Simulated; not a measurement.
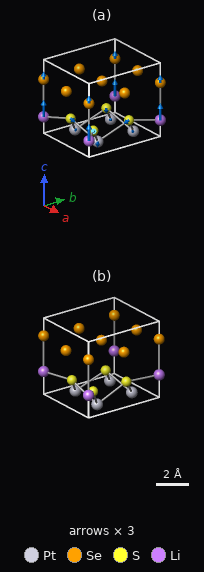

The structure of crystalline LiPt4Se4S4 (set up in P3m1) (coarse preliminary run) before (top) and after (bottom) a relaxation, at one scale. The blue arrows give the displacements (the part carried along by the change of the cell is left out), 3 times their true length.

Style: ball-and-stick. Shown: the cell of the calculation, slightly off an axis.

Case: 1 Li put on empty site 1 of 4 host cells, relaxed.

Method: DFT PBE+D3(BJ), scalar-relativistic, plane waves, PAW. Settings: plane-wave cutoff 420 eV; k-point mesh 3 × 3 × 4; occupations gaussian; smearing width 0.1 eV; no spin polarisation; cell and atoms relaxed; force threshold 0.0325 eV/Å; at most 70 steps.

Summarise the run.

Answer. The Li atom moves most relative to the cell: 0.37 Å along +c. Largest moves by element: Li 0.37 Å, Se 0.17 Å, S 0.14 Å, Pt 0.13 Å. The drawn cell changes as follows: a = b 7.502 → 7.428 Å (−1.0 %), c 4.810 → 4.978 Å (+3.5 %); the volume changes by +1.5 %. Near-neighbour distances that change, for instance: S–Se 3.136 → 3.440 Å, Li–Se 2.362 → 2.643 Å, Li–Pt 2.396 → 2.633 Å, Li–Se 2.448 → 2.335 Å. Bond angles that change, for instance: Se–Li–S 94.7° → 83.7°, Se–Li–S 85.3° → 96.3°, Pt–S–Li 146.2° → 153.3°. The space group stays P3m1 (No. 156). The energy falls by 43.7 meV per atom in 5 accepted moves (6 points after the start). Largest force component: 1.1 eV/Å at the start, 0.016 eV/Å at the end. The pressure goes from −1.40 to 0.03 GPa. At 1 point the geometry stayed and the basis and grid were re-selected for the new cell (energy shift of less than 0.05 meV per atom at most each time).

The PBE+D3(BJ) cell relaxation behind this (13 atoms in its input) took 51 s of wall time on 2 threads of AMD EPYC 9R14 (Zen 4), with a peak memory of 0.78 GiB. The command was `dft run input.yaml --threads 2 --pin off --max-ram 5120MiB --backend cpu --events-out ev --progress --plain --runs-dir out`. The machine was shared, so the time is rough. The program was a development build.
